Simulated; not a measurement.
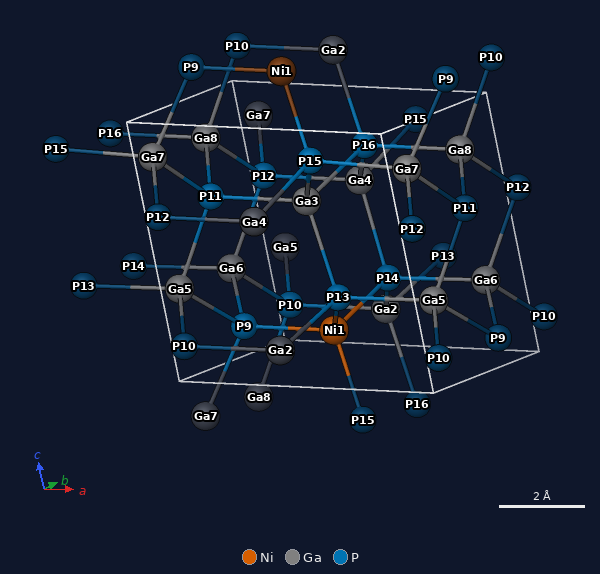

*The input geometry (ball-and-stick view of the cell of the calculation, seen slightly off an axis; neighbours outside the cell are drawn fainter; atoms are numbered from 1 in the order of the input).*

Near neighbours in the crystal (not all of them lie inside the picture): Ni has 4 P at 2.24 to 2.27 Å; Ga has 4 P at 2.38 to 2.44 Å; P has 3 Ga at 2.41 to 2.44 Å and 1 Ni at 2.24 to 2.27 Å; P has 4 Ga at 2.38 to 2.41 Å.

# Geometry relaxation of Ga7NiP8 (charge −1) (part 1 of 3)

- system: Ga7NiP8 (defect cell, 16 atoms in the cell, total charge −1)
- method: DFT, PBE, plane waves, PAW, Ueff = -5 eV on Ni d, spin-polarised

The structure derives from a Materials Project entry. Some settings of this run were made unusual or wrong on purpose. Figures and captions count atoms from 1; the log counts them from 0 in places.

The program's output
```
The last accepted step is kept in [file] (removed where the run ends without a failure and the disk answers)
Ni: projections on atomic orbitals take those of the free atom [Ne] 3s2 3p6 3d8 4s2, of charge +0.00 (hamiltonian.pseudopotentials.projection_atoms); the dataset's partial waves leave at most 1.6e-6 of an orbital's norm unspanned inside its sphere
Ga: projections on atomic orbitals take those of the free atom [Ar] 3d10 4s2 4p1, of charge +0.00 (hamiltonian.pseudopotentials.projection_atoms); the dataset's partial waves leave at most 1.1e-6 of an orbital's norm unspanned inside its sphere
P: projections on atomic orbitals take those of the free atom [Ne] 3s2 3p3, of charge +0.00 (hamiltonian.pseudopotentials.projection_atoms); the dataset's partial waves leave at most 1.0e-7 of an orbital's norm unspanned inside its sphere
Engine: dft, aarch64-unknown-linux-gnu
Pseudopotentials: kind: paw
Pseudopotential: Ni, paw, valence charge 18, recommended cutoff 420 eV (normal), Ni.paw
Pseudopotential: Ga, paw, valence charge 13, recommended cutoff 420 eV (normal), Ga.paw
Pseudopotential: P, paw, valence charge 5, recommended cutoff 420 eV (normal), P.paw
Functional definition: PBE
  parameter kappa = 0.804
  parameter beta = 0.06672455060314922
  exchange = pbe_x(kappa = kappa, mu = beta*pi^2/3)
  correlation = pbe_c(beta = beta)
Crystal: 16 atoms, lattice volume = 333.626 Å³
Basis set: ecut = 420 eV, 6459 PW (Γ), exchange–correlation on 90×108×108 points (8 copies of the dense FFT grid, shifted against one another)
Bands: 92, of which v1, the nominal top of the filled ones, is band 75 counted from 1 (74 counted from 0)
Symmetry: 6 space group operations
Space group: P3m1 (ITA 156), of the structure as read, at distance tolerance 6.9e-5 Å
Magnetic group: BNS 156.49 (UNI 1279), of the structure as read, at distance tolerance 6.9e-5 Å
k-points: 7 of 27 (time reversal used)
Non-local potential: Ni, projectors of the file, l = 0: 3, l = 1: 2, l = 2: 3, l = 3: 1
Non-local potential: Ga, projectors of the file, l = 0: 2, l = 1: 2, l = 2: 3, l = 3: 1
Non-local potential: P, projectors of the file, l = 0: 2, l = 1: 2, l = 2: 2
PAW form: soft (Blöchl's): semilocal exchange-correlation on the pseudo side does not see the compensation charge
PAW one-centre angular grid: Ni, 590 points (default); XC on 64 Gauss nodes
PAW one-centre angular grid: Ga, 590 points (default); XC on 64 Gauss nodes
PAW one-centre angular grid: P, 110 points (default); XC on 64 Gauss nodes
Initial density: superposition of atomic densities (chi_scale 0.1, normalization cell)
Starting moments: Σ|m| = 2 μB on 1 of 16 sites
Initial wavefunctions: pseudopotential atomic-orbital guess
Functional: x = pbe(κ = 0.804, μ = 0.2195149727645171), c = pbe(β = 0.06672455060314922)
SCF iter   1: F=—  HF=-38370.787506 eV  |F-HF|=—  |Δ(HF+E_count)|=         —  Δρ=7.74e-2 (↑7.74e-2 ↓4.16e-2)  dr2=1.35e1  dr2_m=8.70e0  M=-0.296 μB ∫|m|=0.305 μB  β_m=0.30  ethr=3.10e-3  ⟨swp⟩=7.6  Hψ=5196  notcnv=0  defer=10
preconditioner: auto → Resta (q_TF=auto, 2.388 Å⁻¹)  ε∞=5.2  [insulator: Δε(μ)=0.033 eV  Ē_g=11.838 eV  σ=0.010 eV  W_gap=0.67  n_scr=70 (ndim 8)  ℏωp=24.2 eV  f_vac=0.000  D(μ)=11.56/eV (n_scr^D=82)  ε∞_Penn≈5.2]
spin=Collinear: Resta preconditioning applied to the charge; magnetization (m = ρ↑ − ρ↓) channel mixes plain (no charge-response kernel on spin).
SCF iter   2: F=—  HF=-38369.082720 eV  |F-HF|=—  |Δ(HF+E_count)|=    1.70e0  Δρ=5.96e-2 (↑1.56e-2 ↓5.96e-2)  dr2=1.39e1  dr2_m=2.81e0  M=0.444 μB ∫|m|=0.453 μB  β_m=0.30  ethr=3.10e-3  ⟨swp⟩=2.9  Hψ=2681  notcnv=0  defer=133
SCF iter   3: F=—  HF=-38368.347184 eV  |F-HF|=—  |Δ(HF+E_count)|=   7.36e-1  Δρ=5.78e-2 (↑5.78e-2 ↓1.46e-2)  dr2=1.18e1  dr2_m=2.07e0  M=-0.038 μB ∫|m|=0.097 μB  β_m=0.30  ethr=3.10e-3  ⟨swp⟩=3.6  Hψ=2704  notcnv=0  defer=146
SCF iter   4: F=—  HF=-38367.376313 eV  |F-HF|=—  |Δ(HF+E_count)|=   9.71e-1  Δρ=2.56e-2 (↑6.74e-3 ↓2.56e-2)  dr2=1.60e0  dr2_m=6.66e-1  M=0.293 μB ∫|m|=0.305 μB  β_m=0.30  ethr=3.10e-3  ⟨swp⟩=2.4  Hψ=1905  notcnv=0  defer=134
SCF iter   5: F=—  HF=-38367.247515 eV  |F-HF|=—  |Δ(HF+E_count)|=   1.29e-1  Δρ=1.31e-2 (↑1.31e-2 ↓9.63e-3)  dr2=1.08e-1  dr2_m=3.73e-1  M=0.215 μB ∫|m|=0.229 μB  β_m=0.30  ethr=1.07e-3  ⟨swp⟩=2.0  Hψ=1638  notcnv=0  defer=140
SCF iter   6: F=—  HF=-38367.256655 eV  |F-HF|=—  |Δ(HF+E_count)|=   9.14e-3  Δρ=9.10e-3 (↑5.63e-3 ↓9.10e-3)  dr2=4.28e-2  dr2_m=1.61e-1  M=0.286 μB ∫|m|=0.288 μB  β_m=0.30  ethr=7.19e-5  ⟨swp⟩=3.0  Hψ=2370  notcnv=0  defer=140
SCF iter   7: F=—  HF=-38367.255708 eV  |F-HF|=—  |Δ(HF+E_count)|=   9.47e-4  Δρ=9.33e-3 (↑9.33e-3 ↓3.29e-3)  dr2=1.18e-1  dr2_m=1.20e-1  M=0.189 μB ∫|m|=0.199 μB  β_m=0.30  ethr=2.85e-5  ⟨swp⟩=3.1  Hψ=2096  notcnv=0  defer=140
SCF iter   8: F=—  HF=-38367.250187 eV  |F-HF|=—  |Δ(HF+E_count)|=   5.52e-3  Δρ=4.54e-3 (↑4.19e-3 ↓4.54e-3)  dr2=2.32e-3  dr2_m=5.78e-2  M=0.215 μB ∫|m|=0.219 μB  β_m=0.30  ethr=2.85e-5  ⟨swp⟩=2.4  Hψ=1745  notcnv=0  defer=140
SCF iter   9: F=—  HF=-38367.250643 eV  |F-HF|=—  |Δ(HF+E_count)|=   4.56e-4  Δρ=3.59e-3 (↑3.33e-3 ↓3.59e-3)  dr2=5.68e-4  dr2_m=3.65e-2  M=0.191 μB ∫|m|=0.197 μB  β_m=0.30  ethr=1.54e-6  ⟨swp⟩=2.2  Hψ=2284  notcnv=0  defer=140
SCF iter  10: F=—  HF=-38367.250539 eV  |F-HF|=—  |Δ(HF+E_count)|=   1.04e-4  Δρ=2.75e-3 (↑2.75e-3 ↓2.45e-3)  dr2=3.33e-4  dr2_m=2.06e-2  M=0.184 μB ∫|m|=0.187 μB  β_m=0.30  ethr=3.79e-7  ⟨swp⟩=2.2  Hψ=2203  notcnv=0  defer=140
Mixer restart at iter 10: flushing history
spin-set hold released at iteration 10 (site moments contracting): the magnetisation degrees of freedom join the quasi-Newton model from the next iteration; the mixer history was flushed
SCF iter  11: F=—  HF=-38367.250585 eV  |F-HF|=—  |Δ(HF+E_count)|=   4.62e-5  Δρ=2.26e-3 (↑1.79e-3 ↓2.26e-3)  dr2=7.90e-4  dr2_m=1.25e-2  M=0.175 μB ∫|m|=0.178 μB  β_m=0.65  ethr=2.22e-7  ⟨swp⟩=2.3  Hψ=1846  notcnv=0  defer=140
SCF iter  12: F=—  HF=-38367.277343 eV  |F-HF|=—  |Δ(HF+E_count)|=   2.68e-2  Δρ=6.60e-3 (↑6.60e-3 ↓5.88e-3)  dr2=4.37e-1  dr2_m=2.09e-3  M=0.126 μB ∫|m|=0.128 μB  β_m=0.26  ethr=2.22e-7  ⟨swp⟩=4.4  Hψ=3713  notcnv=0  defer=140  recentre
SCF iter  13: F=—  HF=-38367.250741 eV  |F-HF|=—  |Δ(HF+E_count)|=   2.66e-2  Δρ=7.35e-4 (↑7.22e-4 ↓7.35e-4)  dr2=7.24e-6  dr2_m=1.62e-3  M=0.143 μB ∫|m|=0.145 μB  β_m=0.48  ethr=2.22e-7  ⟨swp⟩=4.0  Hψ=3382  notcnv=0  defer=146
SCF iter  14: F=—  HF=-38367.250845 eV  |F-HF|=—  |Δ(HF+E_count)|=   1.03e-4  Δρ=1.85e-4 (↑1.85e-4 ↓1.29e-4)  dr2=1.54e-5  dr2_m=7.33e-5  M=0.114 μB ∫|m|=0.116 μB  β_m=0.74  ethr=4.82e-9  ⟨swp⟩=3.9  Hψ=2515  notcnv=0  defer=146
SCF iter  15: F=—  HF=-38367.250905 eV  |F-HF|=—  |Δ(HF+E_count)|=   6.07e-5  Δρ=2.39e-4 (↑7.73e-5 ↓2.39e-4)  dr2=1.22e-4  dr2_m=2.97e-5  M=0.076 μB ∫|m|=0.077 μB  β_m=0.59  ethr=4.82e-9  ⟨swp⟩=3.0  Hψ=2872  notcnv=0  defer=146
SCF iter  16: F=—  HF=-38367.250891 eV  |F-HF|=—  |Δ(HF+E_count)|=   1.47e-5  Δρ=8.69e-5 (↑7.18e-5 ↓8.69e-5)  dr2=8.53e-6  dr2_m=1.31e-5  M=0.065 μB ∫|m|=0.066 μB  β_m=0.59  ethr=4.82e-9  ⟨swp⟩=11.6  Hψ=7352  notcnv=0
iter 17 did not close the SCF: its close was put off for a magnetic moment that had not settled (scf_convergence_deferred on its scf_iter line)
SCF iter  17: F=-38367.250899 eV  HF=-38367.250902 eV  |F-HF|=3.15e-6  |Δ(HF+E_count)|=   1.15e-5  Δρ=6.72e-5 (↑6.72e-5 ↓3.22e-5)  dr2=7.36e-6  dr2_m=6.39e-6  M=0.042 μB ∫|m|=0.043 μB  β_m=0.80  ethr=4.82e-9  ⟨swp⟩=7.1  Hψ=5454  notcnv=0
iter 18 did not close the SCF: its close was put off for a magnetic moment that had not settled (scf_convergence_deferred on its scf_iter line)
SCF iter  18: F=-38367.250910 eV  HF=-38367.250912 eV  |F-HF|=2.46e-6  |Δ(HF+E_count)|=   1.00e-5  Δρ=3.24e-5 (↑3.24e-5 ↓2.77e-5)  dr2=1.46e-6  dr2_m=2.27e-6  M=0.015 μB ∫|m|=0.015 μB  β_m=0.70  ethr=4.82e-9  ⟨swp⟩=5.9  Hψ=5707  notcnv=0
iter 19 did not close the SCF: its close was put off for a magnetic moment that had not settled (scf_convergence_deferred on its scf_iter line)
SCF iter  19: F=-38367.250910 eV  HF=-38367.250913 eV  |F-HF|=2.98e-6  |Δ(HF+E_count)|=   8.95e-7  Δρ=2.82e-5 (↑2.82e-5 ↓1.67e-5)  dr2=2.48e-6  dr2_m=3.05e-7  M=-0.003 μB ∫|m|=0.003 μB  β_m=0.75  ethr=9.70e-10  ⟨swp⟩=4.1  Hψ=5645  notcnv=0
iter 20 did not close the SCF: its close was put off for a magnetic moment that had not settled (scf_convergence_deferred on its scf_iter line)
SCF iter  20: F=-38367.250912 eV  HF=-38367.250913 eV  |F-HF|=5.59e-7  |Δ(HF+E_count)|=   1.86e-7  Δρ=1.29e-5 (↑1.11e-5 ↓1.29e-5)  dr2=5.19e-7  dr2_m=2.82e-7  M=0.000 μB ∫|m|=0.000 μB  β_m=0.61  ethr=9.70e-10  ⟨swp⟩=2.6  Hψ=4080  notcnv=0
iter 21 did not close the SCF: its close was put off for a magnetic moment that had not settled (scf_convergence_deferred on its scf_iter line)
SCF iter  21: F=-38367.250913 eV  HF=-38367.250913 eV  |F-HF|=6.13e-8  |Δ(HF+E_count)|=   9.26e-8  Δρ=8.29e-6 (↑8.29e-6 ↓4.40e-6)  dr2=1.39e-7  dr2_m=8.80e-8  M=-0.002 μB ∫|m|=0.002 μB  β_m=0.77  ethr=3.46e-10  ⟨swp⟩=1.1  Hψ=3538  notcnv=0
iter 22 did not close the SCF: its close was put off for a magnetic moment that had not settled (scf_convergence_deferred on its scf_iter line)
SCF iter  22: F=-38367.250913 eV  HF=-38367.250913 eV  |F-HF|=2.74e-8  |Δ(HF+E_count)|=   3.43e-8  Δρ=6.74e-6 (↑6.74e-6 ↓5.26e-6)  dr2=2.84e-8  dr2_m=9.40e-8  M=0.003 μB ∫|m|=0.003 μB  β_m=0.89  ethr=9.28e-11  ⟨swp⟩=2.0  Hψ=4194  notcnv=0
iter 23 did not close the SCF: its close was put off for a magnetic moment that had not settled (scf_convergence_deferred on its scf_iter line)
SCF iter  23: F=-38367.250913 eV  HF=-38367.250913 eV  |F-HF|=4.44e-9  |Δ(HF+E_count)|=   3.06e-8  Δρ=4.05e-6 (↑4.05e-6 ↓3.80e-6)  dr2=5.46e-9  dr2_m=4.38e-8  M=0.001 μB ∫|m|=0.001 μB  β_m=0.76  ethr=1.89e-11  ⟨swp⟩=1.1  Hψ=3738  notcnv=0
SCF iter  24: F=-38367.250913 eV  HF=-38367.250913 eV  |F-HF|=1.75e-9  |Δ(HF+E_count)|=   9.24e-9  Δρ=6.97e-7 (↑6.97e-7 ↓4.36e-7)  dr2=2.43e-9  dr2_m=9.45e-11  M=-0.000 μB ∫|m|=0.000 μB  ethr=3.64e-12  ⟨swp⟩=1.1  Hψ=4230  notcnv=0
WARN: the starting moments were not kept: the SCF closed with an absolute magnetisation of 1.7e-4 μB, where they sum to 2 μB in size (1 site). That is at most 0.1 of that sum. Measured as dr2_m measures the in/out step, that magnetisation stands 1.2e-8 eV from none, at or under the dr2_threshold of 1.6e-5 eV: it is no larger than a step whose dr2_m would equal this threshold. The system may hold no moment; this SCF shows only that its start led to no more than that. To try another start: raise the starting moments (crystal.atoms[].spin, magnetization.per_species, magnetization.initial_magnetization, or on a non-collinear deck that types none of these the spinor_matrix: blocks that start its atoms; where the total moment is fixed, keep their sum and leave initial_magnetization as it is; typed ones take the place of any that the run laid by itself, positive ones on a crystal's lanthanoids without a Hubbard term where scf.initial_density.shell_occupations: [] is typed) or, if the notice of its spin-set hold's release reads "site moments contracting" or "site moments show no strong build", lengthen the hold (scf.mixing.spin_hold: { on: { confirm: 4 } }). Each may lead to a state that holds a moment. A second SCF, from the converged charge density, with the starting moments and any scf.initial_density.shell_occupations laid on it anew, would have followed, and was not run: the deck does not ask for one (magnetization.retry_lost_moments is false, the default). To let it run, set magnetization.retry_lost_moments: true and run the deck again, where that key's refused combinations let it; where memory then withholds it, that run's warning says so.
SCF 1 converged in 24 iterations: F = -38367.250913 eV  dr2 = 2.43e-9
  greatest PAW one-centre occupation: 1.000 electrons in one spin orbital (limit 2), on the Ni atom at site 0 (counted from 0), in its partial waves of l = 0
relax step   1: F+E_penalty+E_count = -38367.25091282 eV  Δ(F+E_penalty+E_count) = +0.000e0 eV  max|allowed force component| = 3.867e-1 eV/Å  Δτ_max = 0.0000 Å  (24 SCF iters, dr2 threshold 1.56e-5 eV, accepted)
Initial density: handed on by an earlier stage of this run
Starting moments: Σ|m| = 2 μB on 1 of 16 sites; this step starts from the density that it was given
Initial wavefunctions: those handed on with the density
iter 1 solved again at ethr=2.82e-5 eV; its pass at ethr=3.10e-3 eV (dr2=4.23e-2 eV) is discarded
```

Cost: the run behind this (16 atoms in its input) took 2.3 min on 4 threads of Arm Neoverse V1, with a peak memory of 1.2 GiB. Launch command: `dft run input.yaml --threads 4 --pin off --max-ram 8192MiB --backend cpu --events-out ev --progress --plain --runs-dir out`. The host was shared, so the time is rough. The program was a development build.
